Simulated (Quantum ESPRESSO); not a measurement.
# SnO$_{2}$: band-structure run (part 2 of 2)

Continued. System: SnO$_{2}$ (P4₂/mnm, 6 atoms in the cell). Method: Kohn-Sham DFT of a periodic cell, PBEsol, GBRV 1.5 PBEsol, no spin polarisation (Quantum ESPRESSO 7.5); cutoff 925.19 eV, 6×6×8 k-mesh, fermi-dirac of 0.05 eV. The structure derives from an entry of the Crystallography Open Database.

Geometry of the input (Å; fractional positions):
```
4.7380  0.0000  0.0000
0.0000  4.7380  0.0000
0.0000  0.0000  3.1865
Sn 0.5000  0.5000  0.5000
Sn 0.0000  0.0000  0.0000
O  0.8071  0.1929  0.5000
O  0.6929  0.6929  0.0000
O  0.1929  0.8071  0.5000
O  0.3071  0.3071  0.0000
```

## Log, continued
```
   -11.4950 -11.1005 -10.6058 -10.5839 -10.5826 -10.5824 -10.4309 -10.3850
   -10.3387 -10.3385  -9.1059  -8.1988  -6.9812  -6.0545   1.9579   3.8309
     5.8175   5.8306   6.7627   6.8917   7.2074   7.7791   8.2128   8.2360
     8.7209   8.9850  12.5778  14.7229  16.0889  16.2574  20.2876  20.6172
    20.9052  21.5311  21.8027  22.2630

          k = 0.0000 0.2978 0.1661 (  4557 PWs)   bands (ev):

   -11.4357 -11.0675 -10.7417 -10.7391 -10.5547 -10.5138 -10.4265 -10.3846
   -10.3553 -10.3517  -8.9981  -8.0184  -6.8125  -6.0468   1.9671   3.8867
     4.9948   5.6697   6.4510   6.9456   7.3003   7.8474   7.9672   8.0573
     8.6772   8.9681  13.0436  15.0906  16.6792  16.8199  19.4099  20.3034
    21.3657  21.6095  21.7914  21.9705

          k = 0.0000 0.2978 0.3321 (  4560 PWs)   bands (ev):

   -11.3723 -11.2299 -10.9010 -10.6754 -10.4944 -10.4865 -10.4176 -10.3929
   -10.3855 -10.3731  -8.7441  -7.7070  -6.4142  -6.0136   1.9703   3.7923
     4.3281   4.5704   6.1641   6.2925   7.2671   7.6560   7.7477   8.4594
     8.4968   8.8491  14.0574  15.7569  17.9016  18.0189  18.3979  19.7533
    21.3930  21.5473  21.7534  21.8207

          k = 0.0000 0.2978 0.4982 (  4585 PWs)   bands (ev):

   -11.4842 -11.4560 -10.8004 -10.6020 -10.4514 -10.4393 -10.3979 -10.3810
   -10.3790 -10.3703  -8.3751  -7.6418  -6.0303  -5.9255   2.0145   2.9643
     4.0569   4.3364   5.4296   5.4522   7.5990   7.6718   7.8997   8.2935
     8.4741   8.6790  15.0591  16.0363  17.8133  18.0862  19.4260  19.9949
    21.1697  21.3566  21.7277  21.9107

          k = 0.0000 0.2978-0.6643 (  4600 PWs)   bands (ev):

   -11.5486 -11.5486 -10.6636 -10.6636 -10.4532 -10.4532 -10.3842 -10.3842
   -10.3270 -10.3270  -7.9365  -7.9365  -5.8681  -5.8681   2.3039   2.3039
     4.1103   4.1103   5.1748   5.1748   7.6795   7.6795   8.1659   8.1659
     8.4774   8.4774  15.7586  15.7586  17.7620  17.7620  20.2760  20.2760
    21.0949  21.0949  21.9698  21.9698

          k = 0.0000-0.4468 0.0000 (  4564 PWs)   bands (ev):

   -11.3089 -11.3089 -10.6015 -10.6015 -10.5804 -10.5804 -10.4071 -10.4071
   -10.3411 -10.3411  -8.6936  -8.6936  -6.4796  -6.4796   2.8045   2.8045
     6.2639   6.2639   6.4274   6.4274   7.4494   7.4494   8.2323   8.2323
     8.7937   8.7937  13.8014  13.8014  16.3835  16.3835  20.2888  20.2888
    21.7264  21.7264  21.9618  21.9618

          k = 0.0000-0.4468 0.1661 (  4554 PWs)   bands (ev):

   -11.2669 -11.2669 -10.7410 -10.7410 -10.5328 -10.5328 -10.4048 -10.4048
   -10.3546 -10.3546  -8.5523  -8.5523  -6.3865  -6.3865   2.8337   2.8337
     5.2403   5.2403   6.9033   6.9033   7.5318   7.5318   8.0377   8.0377
     8.7308   8.7308  14.1745  14.1745  16.9567  16.9567  19.7047  19.7047
    21.7654  21.7654  22.0470  22.0470

          k = 0.0000-0.4468 0.3321 (  4584 PWs)   bands (ev):

   -11.3221 -11.3221 -10.7756 -10.7756 -10.4886 -10.4886 -10.4035 -10.4035
   -10.3781 -10.3781  -8.2865  -8.2865  -6.1535  -6.1535   2.8139   2.8139
     4.2897   4.2897   6.1942   6.1942   7.7801   7.7801   8.1450   8.1450
     8.5931   8.5931  14.9509  14.9509  18.0870  18.0870  18.8569  18.8569
    21.7549  21.7549  21.9287  21.9288

          k = 0.0000-0.4468 0.4982 (  4578 PWs)   bands (ev):

   -11.5045 -11.5045 -10.6475 -10.6475 -10.4494 -10.4494 -10.3887 -10.3887
   -10.3711 -10.3711  -8.0809  -8.0809  -5.9176  -5.9176   2.5721   2.5721
     3.8749   3.8749   5.4159   5.4159   7.7340   7.7340   8.3233   8.3233
     8.6256   8.6256  15.6021  15.6021  17.7014  17.7014  19.7288  19.7288
    21.5762  21.5764  21.6693  21.6693

          k = 0.0000-0.4468-0.6643 (  4580 PWs)   bands (ev):

   -11.5837 -11.5837 -10.6039 -10.6039 -10.4497 -10.4497 -10.3822 -10.3822
   -10.3222 -10.3222  -8.0056  -8.0056  -5.8223  -5.8223   2.4187   2.4187
     3.7765   3.7765   5.1410   5.1410   7.6739   7.6739   8.3257   8.3257
     8.7236   8.7236  15.8555  15.8555  17.3765  17.3765  20.3802  20.3802
    21.4338  21.4338  21.5660  21.5660

          k = 0.1489 0.1489 0.0000 (  4563 PWs)   bands (ev):

   -11.5850 -11.0022 -10.6064 -10.5893 -10.5822 -10.5554 -10.4430 -10.3744
   -10.3387 -10.3311  -9.2717  -7.5977  -7.5830  -5.9017   1.6138   4.7302
     5.3133   5.6117   6.5714   7.0550   7.7105   7.7924   8.1659   8.2376
     8.6321   9.1785  11.8293  15.0530  15.9720  16.0346  19.9992  20.4089
    21.1204  21.4012  21.7794  22.1113

          k = 0.1489 0.1489 0.1661 (  4574 PWs)   bands (ev):

   -11.5150 -10.9543 -10.7430 -10.7375 -10.5710 -10.5061 -10.4376 -10.3746
   -10.3540 -10.3520  -9.1784  -7.4235  -7.3431  -5.9423   1.6046   4.4588
     5.4722   5.7610   5.9841   6.5593   7.4273   7.6331   7.9516   8.2852
     8.6677   9.1615  12.3981  15.4398  16.5358  16.6306  19.0847  20.9152
    21.0582  21.4747  21.7420  21.8664

          k = 0.1489 0.1489 0.3321 (  4576 PWs)   bands (ev):

   -11.3824 -11.0897 -11.0550 -10.6457 -10.5033 -10.4827 -10.4250 -10.3942
   -10.3888 -10.3719  -8.9166  -7.1550  -6.7829  -6.0188   1.5861   3.9637
     4.6532   5.8685   5.8821   6.0784   6.5143   7.2644   7.7158   8.5203
     8.5860   8.9345  13.6004  16.0203  17.7951  17.9464  18.2255  20.7104
    20.8034  21.4319  21.7268  21.9599

          k = 0.1489 0.1489 0.4982 (  4582 PWs)   bands (ev):

   -11.4719 -11.3102 -11.0080 -10.6148 -10.4451 -10.4371 -10.4011 -10.3914
   -10.3765 -10.3720  -8.4571  -7.2601  -6.2567  -5.9517   1.6650   3.0679
     4.2087   5.2111   5.2185   6.2246   6.4803   7.5296   7.7492   8.3954
     8.4078   8.4909  14.7413  16.0826  17.7455  19.0449  19.1918  20.2438
    20.4278  21.3709  21.8563  22.1627

          k = 0.1489 0.1489-0.6643 (  4570 PWs)   bands (ev):

   -11.5471 -11.4046 -10.9002 -10.6554 -10.4542 -10.4513 -10.3882 -10.3847
   -10.3353 -10.3298  -7.9572  -7.6765  -6.0412  -5.8598   1.8674   2.4641
     4.2232   4.8130   4.8663   6.1431   6.8006   7.9591   7.9682   8.0465
     8.1104   8.2661  15.3537  15.8498  17.6242  19.3646  19.7550  20.1972
    20.2972  21.2932  22.1933  22.2053

          k = 0.1489 0.2978 0.0000 (  4554 PWs)   bands (ev):

   -11.4883 -11.1511 -10.6028 -10.5876 -10.5815 -10.5804 -10.4267 -10.3869
   -10.3411 -10.3333  -8.9917  -8.0437  -7.1714  -6.1877   2.1762   3.9805
     5.6370   5.8862   6.7155   6.9434   7.0072   7.7716   8.1688   8.2342
     8.6450   8.9128  12.8585  14.6533  16.2647  16.3861  20.0701  20.6844
    21.0620  21.4766  21.7190  22.6286

          k = 0.1489 0.2978 0.1661 (  4555 PWs)   bands (ev):

   -11.4248 -11.1091 -10.7437 -10.7397 -10.5599 -10.5175 -10.4226 -10.3861
   -10.3559 -10.3522  -8.8766  -7.8735  -7.0064  -6.1572   2.1621   3.8336
     5.2291   5.6421   6.3152   6.8256   7.2003   7.8050   7.9011   8.1485
     8.6503   8.9639  13.2530  14.9864  16.8237  16.9305  19.3161  20.4011
    21.2134  21.5970  21.7239  22.4563

          k = 0.1489 0.2978 0.3321 (  4572 PWs)   bands (ev):

   -11.3594 -11.1955 -10.9620 -10.7100 -10.4975 -10.4782 -10.4154 -10.3942
   -10.3869 -10.3761  -8.6226  -7.6019  -6.5954  -6.0576   2.0563   3.3232
     4.5627   5.1205   5.9438   6.1890   7.0208   7.6758   8.0240   8.3526
     8.5566   8.8706  14.1053  15.5288  18.0233  18.0802  18.3443  19.9437
    21.0462  21.6187  21.7669  22.1490

          k = 0.1489 0.2978 0.4982 (  4584 PWs)   bands (ev):

   -11.5061 -11.3815 -10.8898 -10.6076 -10.4506 -10.4400 -10.3951 -10.3833
   -10.3794 -10.3719  -8.2891  -7.5655  -6.1721  -5.9034   1.8708   2.6802
     4.0984   4.8414   5.1260   5.7533   7.3233   7.8208   8.0717   8.3328
     8.5139   8.6423  14.8689  15.6858  17.6172  18.6323  19.3929  20.0629
    20.7828  21.5215  21.7974  21.9960

          k = 0.1489 0.2978-0.6643 (  4584 PWs)   bands (ev):

   -11.5836 -11.4660 -10.8166 -10.5965 -10.4563 -10.4521 -10.3854 -10.3821
   -10.3282 -10.3254  -8.0060  -7.7291  -5.9940  -5.8201   1.7983   2.3749
     4.0145   4.5442   4.8127   5.7598   7.4366   8.0116   8.1339   8.2798
     8.3153   8.5769  15.1864  15.6489  17.3469  18.6370  20.0192  20.3302
    20.7161  21.4478  21.8278  22.2347

          k = 0.1489-0.4468 0.0000 (  4564 PWs)   bands (ev):

   -11.3342 -11.3342 -10.5951 -10.5951 -10.5832 -10.5832 -10.4059 -10.4059
   -10.3383 -10.3383  -8.5568  -8.5568  -6.6522  -6.6522   3.0210   3.0210
     6.2517   6.2517   6.2846   6.2846   7.4448   7.4448   8.2016   8.2016
     8.7220   8.7220  13.8975  13.8975  16.5028  16.5028  20.2515  20.2515
    21.6359  21.6359  21.9921  21.9921

          k = 0.1489-0.4468 0.1661 (  4562 PWs)   bands (ev):

   -11.2820 -11.2820 -10.7425 -10.7425 -10.5394 -10.5394 -10.4035 -10.4035
   -10.3545 -10.3545  -8.4144  -8.4144  -6.5500  -6.5500   2.9749   2.9749
     5.3127   5.3127   6.7879   6.7879   7.3851   7.3851   8.0722   8.0722
     8.7389   8.7389  14.2161  14.2161  17.0459  17.0459  19.7253  19.7253
    21.6449  21.6449  21.8943  21.8943

          k = 0.1489-0.4468 0.3321 (  4564 PWs)   bands (ev):

   -11.2974 -11.2974 -10.8290 -10.8290 -10.4873 -10.4873 -10.4030 -10.4030
   -10.3813 -10.3813  -8.1549  -8.1549  -6.2838  -6.2838   2.6886   2.6886
     4.6505   4.6505   6.0222   6.0222   7.7742   7.7742   8.0820   8.0820
     8.6573   8.6573  14.8243  14.8243  18.1120  18.1120  18.9940  18.9940
    21.4854  21.4854  21.8316  21.8316

          k = 0.1489-0.4468 0.4982 (  4586 PWs)   bands (ev):

   -11.4719 -11.4719 -10.7188 -10.7188 -10.4470 -10.4470 -10.3878 -10.3878
   -10.3739 -10.3739  -7.9635  -7.9635  -6.0001  -6.0001   2.2140   2.2140
     4.3925   4.3925   5.3168   5.3168   7.8724   7.8724   8.2894   8.2894
     8.5615   8.5615  15.1942  15.1942  17.9854  17.9854  19.7350  19.7350
    21.2477  21.2477  21.8435  21.8435

          k = 0.1489-0.4468-0.6643 (  4576 PWs)   bands (ev):

   -11.5514 -11.5514 -10.6710 -10.6710 -10.4534 -10.4534 -10.3825 -10.3825
   -10.3249 -10.3249  -7.8955  -7.8955  -5.8808  -5.8808   2.0008   2.0008
     4.2442   4.2442   5.1509   5.1509   7.8408   7.8408   8.3836   8.3836
     8.5523   8.5523  15.2732  15.2732  17.8009  17.8009  20.3055  20.3055
    21.1319  21.1319  21.8905  21.8905

          k = 0.2978 0.2978 0.0000 (  4568 PWs)   bands (ev):

   -11.4561 -11.2662 -10.5935 -10.5906 -10.5836 -10.5803 -10.4161 -10.3930
   -10.3381 -10.3305  -8.6660  -7.6624  -7.6077  -6.5667   2.7678   4.0971
     5.3976   6.0745   6.4552   6.5654   7.1485   7.6851   8.1255   8.1912
     8.5647   8.7299  13.4777  14.4797  16.5578  16.6469  20.0043  20.5778
    21.4412  21.4851  21.6595  22.6112

          k = 0.2978 0.2978 0.1661 (  4566 PWs)   bands (ev):

   -11.3862 -11.2074 -10.7460 -10.7426 -10.5611 -10.5328 -10.4127 -10.3913
   -10.3558 -10.3524  -8.5364  -7.5613  -7.4038  -6.4900   2.6712   3.6761
     5.5520   5.5562   6.1837   6.7453   6.9311   7.5331   7.9547   8.3128
     8.5902   8.8578  13.7556  14.7301  17.0760  17.1375  19.4045  20.4766
    20.9131  21.6771  21.7363  22.0543

          k = 0.2978 0.2978 0.3321 (  4573 PWs)   bands (ev):

   -11.3128 -11.1301 -11.0606 -10.8143 -10.4935 -10.4777 -10.4092 -10.3937
   -10.3909 -10.3817  -8.2871  -7.4874  -6.8361  -6.2675   2.2682   2.8560
     4.9292   5.6779   5.7151   6.0599   6.6616   7.9735   7.9809   8.3299
     8.5722   8.8582  14.2828  15.0580  18.1122  18.1532  18.6346  20.1610
    20.4786  21.5205  21.8254  21.8771

          k = 0.2978 0.2978 0.4982 (  4573 PWs)   bands (ev):

   -11.4735 -11.3171 -10.9776 -10.7089 -10.4462 -10.4377 -10.3901 -10.3859
   -10.3813 -10.3756  -8.0349  -7.5044  -6.3024  -6.0029   1.7240   2.1393
     4.8176   4.8327   4.8462   6.5514   6.7435   8.1359   8.2193   8.3201
     8.5163   8.6413  14.6024  15.0165  17.8559  18.6990  19.4729  20.1599
    20.5159  21.2402  21.8171  22.2365

          k = 0.2978 0.2978-0.6643 (  4552 PWs)   bands (ev):

   -11.5527 -11.4118 -10.9093 -10.6704 -10.4549 -10.4524 -10.3848 -10.3816
   -10.3301 -10.3269  -7.8754  -7.5814  -6.0834  -5.8853   1.4844   1.8629
     4.4795   4.4834   4.8554   6.7595   6.8385   8.2490   8.3028   8.3647
     8.3778   8.4925  14.6842  14.9133  17.6693  18.6903  19.9160  20.3806
    20.7687  21.0545  21.8747  22.5427

          k = 0.2978-0.4468 0.0000 (  4564 PWs)   bands (ev):

   -11.3808 -11.3808 -10.5886 -10.5886 -10.5844 -10.5844 -10.4035 -10.4035
   -10.3329 -10.3329  -8.1827  -8.1827  -7.0956  -7.0956   3.5431   3.5431
     5.7973   5.7973   6.3281   6.3281   7.4447   7.4447   8.1383   8.1383
     8.5866   8.5866  14.0912  14.0912  16.7331  16.7331  20.2664  20.2664
    21.6060  21.6060  22.0533  22.0533

          k = 0.2978-0.4468 0.1661 (  4572 PWs)   bands (ev):

   -11.3112 -11.3112 -10.7457 -10.7457 -10.5507 -10.5507 -10.4009 -10.4009
   -10.3538 -10.3538  -8.0435  -8.0435  -6.9721  -6.9721   3.2737   3.2737
     5.4910   5.4910   6.5692   6.5692   7.0293   7.0293   8.2205   8.2205
     8.6697   8.6697  14.3089  14.3089  17.2105  17.2105  19.9116  19.9116
    21.3221  21.3221  21.7898  21.7898

          k = 0.2978-0.4468 0.3321 (  4568 PWs)   bands (ev):

   -11.2259 -11.2259 -10.9547 -10.9547 -10.4853 -10.4853 -10.4002 -10.4002
   -10.3875 -10.3875  -7.8295  -7.8295  -6.6106  -6.6106   2.5320   2.5320
     5.3788   5.3788   5.7818   5.7818   7.2978   7.2978   8.2965   8.2965
     8.6962   8.6962  14.6121  14.6121  18.1283  18.1283  19.3928  19.3928
    20.8739  20.8739  21.9769  21.9769

          k = 0.2978-0.4468 0.4982 (  4572 PWs)   bands (ev):

   -11.3863 -11.3863 -10.8757 -10.8757 -10.4394 -10.4394 -10.3865 -10.3865
   -10.3810 -10.3810  -7.7031  -7.7031  -6.1981  -6.1981   1.7972   1.7972
     4.7351   4.7351   5.7434   5.7434   7.6228   7.6228   8.3504   8.3504
     8.5979   8.5979  14.6122  14.6122  18.2582  18.2582  19.8471  19.8471
    20.7557  20.7557  22.1823  22.1823

          k = 0.2978-0.4468-0.6643 (  4580 PWs)   bands (ev):

   -11.4707 -11.4707 -10.8229 -10.8229 -10.4522 -10.4522 -10.3830 -10.3830
   -10.3300 -10.3300  -7.6620  -7.6620  -6.0193  -6.0193   1.5050   1.5050
     4.3894   4.3894   5.8562   5.8562   7.7631   7.7631   8.3698   8.3698
     8.5189   8.5189  14.5408  14.5408  18.1324  18.1324  20.2615  20.2615
    20.7728  20.7728  22.2691  22.2691

          k =-0.4468-0.4468 0.0000 (  4560 PWs)   bands (ev):

   -11.4025 -11.4025 -10.5912 -10.5912 -10.5799 -10.5799 -10.4022 -10.4022
   -10.3302 -10.3302  -7.6949  -7.6949  -7.6168  -7.6168   3.9052   3.9052
     5.4636   5.4636   6.3509   6.3509   7.4484   7.4484   8.1056   8.1056
     8.5219   8.5219  14.1902  14.1902  16.8387  16.8387  20.3330  20.3330
    21.7209  21.7209  22.0842  22.0842

          k =-0.4468-0.4468 0.1661 (  4564 PWs)   bands (ev):

   -11.3254 -11.3254 -10.7474 -10.7474 -10.5555 -10.5555 -10.3995 -10.3995
   -10.3534 -10.3534  -7.6068  -7.6068  -7.4343  -7.4343   3.4345   3.4345
     5.6039   5.6039   6.5058   6.5058   6.7729   6.7729   8.3914   8.3914
     8.5325   8.5325  14.3599  14.3599  17.2803  17.2803  20.1940  20.1940
    20.9709  20.9709  21.7954  21.7954

          k =-0.4468-0.4468 0.3321 (  4588 PWs)   bands (ev):

   -11.1428 -11.1428 -11.0633 -11.0633 -10.4845 -10.4845 -10.3959 -10.3959
   -10.3928 -10.3928  -7.5800  -7.5800  -6.8626  -6.8626   2.4787   2.4787
     5.5248   5.5248   6.1631   6.1631   6.7448   6.7448   8.5584   8.5584
     8.5620   8.5620  14.5241  14.5241  18.1200  18.1200  19.8669  19.8669
    20.3081  20.3081  22.0944  22.0944

          k =-0.4468-0.4468 0.4982 (  4552 PWs)   bands (ev):

   -11.3204 -11.3204 -10.9745 -10.9745 -10.4343 -10.4343 -10.3861 -10.3861
   -10.3855 -10.3855  -7.5480  -7.5480  -6.3251  -6.3251   1.6459   1.6459
     4.6720   4.6720   6.6090   6.6090   6.9070   6.9070   8.5267   8.5267
     8.5848   8.5848  14.3832  14.3832  18.3020  18.3020  20.0800  20.0800
    20.3812  20.3812  22.3677  22.3677

          k =-0.4468-0.4468-0.6643 (  4608 PWs)   bands (ev):

   -11.4153 -11.4153 -10.9124 -10.9124 -10.4499 -10.4499 -10.3833 -10.3833
   -10.3326 -10.3326  -7.5328  -7.5328  -6.1043  -6.1043   1.3205   1.3205
     4.3209   4.3209   6.8658   6.8658   6.9639   6.9639   8.4511   8.4511
     8.5958   8.5958  14.2611  14.2611  18.1726  18.1726  20.3711  20.3711
    20.5247  20.5247  22.4425  22.4425

     the Fermi energy is    10.0412 ev

!    total energy              =    -446.92496660 Ry
     estimated scf accuracy    <          2.0E-10 Ry
     smearing contrib. (-TS)   =      -0.00000001 Ry
     internal energy E=F+TS    =    -446.92496659 Ry

     The total energy is F=E-TS. E is the sum of the following terms:
     one-electron contribution =    -131.16429061 Ry
     hartree contribution      =     106.26128066 Ry
     xc contribution           =    -114.58802136 Ry
     ewald contribution        =    -307.43393528 Ry

     convergence has been achieved in  10 iterations

     Forces acting on atoms (cartesian axes, Ry/au):

     atom    1 type  1   force =     0.00000000    0.00000000   -0.00000000
     atom    2 type  1   force =     0.00000000    0.00000000    0.00000000
     atom    3 type  2   force =    -0.00587347    0.00587347    0.00000000
     atom    4 type  2   force =     0.00587347    0.00587347    0.00000000
     atom    5 type  2   force =     0.00587347   -0.00587347   -0.00000000
     atom    6 type  2   force =    -0.00587347   -0.00587347   -0.00000000

     Total force =     0.016613     Total SCF correction =     0.000006

     Computing stress (Cartesian axis) and pressure

          total   stress  (Ry/bohr**3)                   (kbar)     P=       50.06
   0.00029427   0.00000000   0.00000000           43.29        0.00        0.00
   0.00000000   0.00029427   0.00000000            0.00       43.29        0.00
   0.00000000   0.00000000   0.00043231            0.00        0.00       63.60

=------------------------------------------------------------------------------=
   JOB DONE.
=------------------------------------------------------------------------------=
```

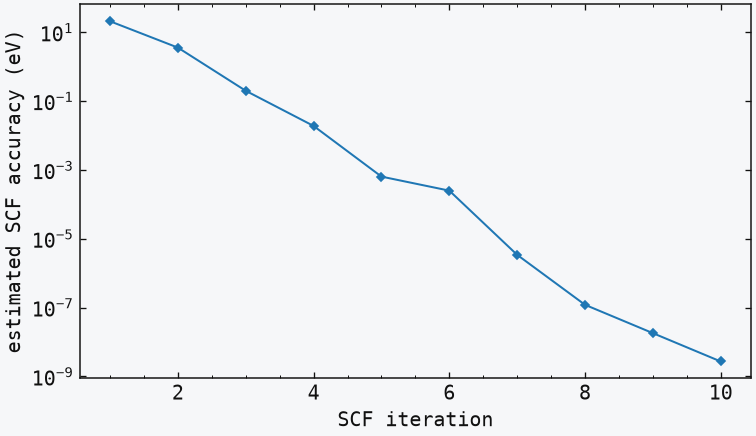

*Convergence of the self-consistent field: estimated SCF accuracy against the iteration.*

The field takes 10 iterations in all.

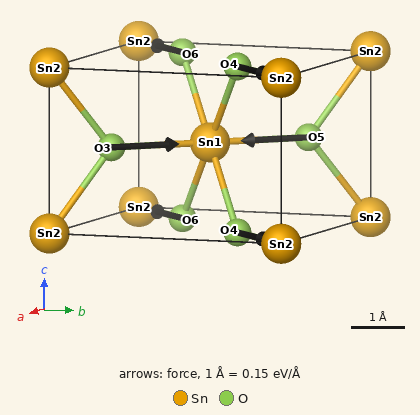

*Forces on the atoms as black arrows (ball-and-stick view of the cell of the calculation, seen slightly off an axis; atoms are numbered from 1 in the order of the input).*

The largest act on all 4 O atoms (0.21 eV/Å). The geometry is not a stationary point of this energy.

## Results in brief

- outcome: converged
- space group (tolerance 0.01 Å): P4₂/mnm (136)
- electrons treated: 52
- free energy: −6080.7239 eV
- Fermi energy: 10.041 eV
- gap on the k-point mesh: 1.19 eV
- gap on the band path: 1.19 eV
- pressure: 5.01 GPa
- largest force (length of the vector): 0.214 eV/Å
- wall time: 96 s (CPU time 3.2 min)
- peak memory: 0.62 GiB

## Remarks

The cell is under a pressure of 5.0 GPa at this level, so it is not at its volume of zero pressure.

Hardware used: 2 MPI ranks of Intel Xeon 6975P-C (Granite Rapids). The host was shared with other jobs.
